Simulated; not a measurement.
Single-point calculation of YbH2

System: YbH2 (Pnma, 12 atoms in the cell).
Method: DFT, PBE, plane waves, PAW, no spin polarisation.

The structure derives from an entry of the Crystallography Open Database. The run did not end well. Figures and captions count atoms from 1; the log counts them from 0 in places.

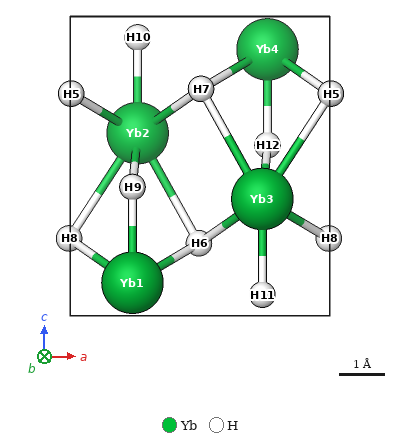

**Figure 1.** The input geometry (ball-and-stick view of the cell of the calculation, along the b axis; atoms are numbered from 1 in the order of the input).

Input file:
```yaml
crystal:
  lattice:
    - [5.871, 0.0, 0.0]
    - [0.0, 3.561, 0.0]
    - [0.0, 0.0, 6.763]
  atoms:
    - { symbol: Yb, position: [0.24, 0.25, 0.11] }
    - { symbol: Yb, position: [0.26, 0.75, 0.61] }
    - { symbol: Yb, position: [0.74, 0.25, 0.39] }
    - { symbol: Yb, position: [0.76, 0.75, 0.89] }
    - { symbol: H, position: [0.004, 0.25, 0.742] }
    - { symbol: H, position: [0.496, 0.75, 0.242] }
    - { symbol: H, position: [0.504, 0.25, 0.758] }
    - { symbol: H, position: [0.996, 0.75, 0.258] }
    - { symbol: H, position: [0.24, 0.25, 0.43] }
    - { symbol: H, position: [0.26, 0.75, 0.93] }
    - { symbol: H, position: [0.74, 0.25, 0.07] }
    - { symbol: H, position: [0.76, 0.75, 0.57] }
kpoints:
  mp_grid: { grid: [6, 9, 5] }
scf:
  occupations: { method: fermi_dirac, width: 0.05 }
  max_iter: 1
hamiltonian:
  xc: pbe
  pseudopotentials: { kind: paw }
output:
  forces: true
  stress: true
  populations: true
  efg:
    quadrupole_moments_barn: { Yb: 2.8, H: 0.00285783 }
    contact_densities: true
```

Command:
```bash
dft run input.yaml --threads 1 --pin off --max-ram 2560MiB --backend cpu --events-out ev --progress --plain --runs-dir out
```

The program's output:
```
Yb: projections on atomic orbitals take those of the free atom [Kr 4d10] 4f14 5s2 5p6 5d0 6s2, of charge +0.00 (hamiltonian.pseudopotentials.projection_atoms); the dataset's partial waves leave at most 1.5e-4 of an orbital's norm unspanned inside its sphere
Yb: output.efg is read without spin–orbit coupling, which moves field gradients at and beside such atoms by some per cent and up to a factor of two; PAW files take it under magnetization.noncollinear and magnetization.spin_orbit
Engine: dft, aarch64-unknown-linux-gnu
Pseudopotentials: kind: paw
Pseudopotential: Yb, paw, valence charge 24, recommended cutoff 420 eV (normal), Yb.paw
Pseudopotential: H, paw, valence charge 1, recommended cutoff 420 eV (normal), H.paw
Functional definition: PBE
  parameter kappa = 0.804
  parameter beta = 0.06672455060314922
  exchange = pbe_x(kappa = kappa, mu = beta*pi^2/3)
  correlation = pbe_c(beta = beta)
Crystal: 12 atoms, lattice volume = 141.392 Å³
Basis set: ecut = 420 eV, 2779 PW (Γ), exchange–correlation on 80×48×96 points (8 copies of the dense FFT grid, shifted against one another)
Bands: 64, of which v1, the nominal top of the filled ones, is band 52 counted from 1 (51 counted from 0)
Symmetry: 8 space group operations
Space group: Pnma (ITA 62), of the structure as read, at distance tolerance 5.2e-5 Å
k-points: 60 of 270
Non-local potential: Yb, projectors of the file, l = 0: 3, l = 1: 2, l = 2: 2, l = 3: 3
Non-local potential: H, projectors of the file, l = 0: 2, l = 1: 1
PAW form: soft (Blöchl's): semilocal exchange-correlation on the pseudo side does not see the compensation charge
PAW one-centre angular grid: Yb, 590 points (default); XC on 64 Gauss nodes
PAW one-centre angular grid: H, 110 points (default); XC on 64 Gauss nodes
Initial density: superposition of atomic densities (neutral atoms: chi_scale 0, normalization atom), corrected by the library's trained network
Initial wavefunctions: pseudopotential atomic-orbital guess
Functional: x = pbe(κ = 0.804, μ = 0.2195149727645171), c = pbe(β = 0.06672455060314922)
SCF iter   1: F=—  HF=-55312.893937 eV  |F-HF|=—  |Δ(HF+E_count)|=         —  Δρ=1.84e-2  dr2=3.84e-1  ethr=1.77e-3  ⟨swp⟩=8.6  Hψ=45142  notcnv=0
preconditioner: auto → Kerker (q_TF=auto, 2.592 Å⁻¹)  [metal: Δε(μ)=0.055 eV  Ē_g=9.915 eV  σ=0.050 eV  W_gap=0.26  n_scr=42 (ndim 8)  ℏωp=30.6 eV  f_vac=0.000  D(μ)=1.34/eV (n_scr^D=4)]
Error: did not converge after 1 iterations: dr2 = 3.84e-1 (threshold 1.00e-7), under the density mixer `msr1`, which `scf.mixing.algorithm: auto` chose by the deck's other keys (type `scf.mixing.algorithm: msr1` to keep it); raise `scf.max_iter`, which need not help a stalled SCF, or adjust the mixing (`scf.mixing`) or, under a smearing, its width (`scf.occupations.width`, in either direction: another width is another result); this SCF holds its density and magnetisation to the symmetry operations that it keeps, and cannot end on a state that breaks one of them: if the state sought breaks one, re-run with `crystal.symmetry.detect: false`, without `crystal.symmetry.time_reversal: true`, on a non-collinear deck whose state breaks time reversal, with `crystal.symmetry.time_reversal: false` beside it (there exact exchange or a DFT+U term alone can polarise the run; a magnetic state wants starting moments), where the deck allows it (that run may end on another state, and need not converge either); this run sums exchange and correlation on more points than the dense box has (`basis.xc_grid`), where a deck that converges on the dense box may not converge: try another level (where the key is left out runs that use forces, runs that use the stress, dielectric runs by a finite field, finite-displacement phonons, runs of phonons.displacement_patterns under a GGA or a meta-GGA, phonons by method: dfpt, dielectric runs by the response, runs on support functions, runs on PAW files under a meta-GGA or a hybrid on one, runs at kind: all_electron or under a hybrid on a GGA, runs under a text's formulas of a gradient, and runs on PAW files that evaluate rPW86 or Becke's exchange or LYP's correlation can take a finer level, which can go by the root key accuracy; a number is taken as typed), or, where it is served, `1`, the dense box, on which forces and the stress change with where the atoms sit on the grid; a lower level also moves a field's Born charges, by the response (dielectric, § Limitations, in the input reference) or by a finite field; under a meta-GGA, try another mixer (`scf.mixing.algorithm: anderson` or `broyden`); mind that the stability of the state on which such a run converges can go unchecked at the default of `scf.lower_state_search`; see `basis.xc_grid`, Limitations — the other mixer that `auto` picks from is left to try (`scf.mixing.algorithm: broyden`); it can need more iterations, either can converge an SCF that the other leaves open, and the two can end on different states; the input reference at `scf.mixing.algorithm` says more, and from which start to try it
```

Outcome:

| quantity | value |
| --- | --- |
| outcome | not converged |
| space group (tolerance 0.01 Å) | Pnma (62) |
| hardware | 1 thread of Arm Neoverse V1, 24 GiB of memory available, shared host |
| wall time | 22 s |
| peak memory | 0.59 GiB |

Diagnosis:

The input was spoiled on purpose: too few SCF iterations. The cap is below what the field needs. The run did not converge. At least one of its steps failed, so the values that rest on that step are not results. The program warns: the field gradients leave out spin–orbit coupling.
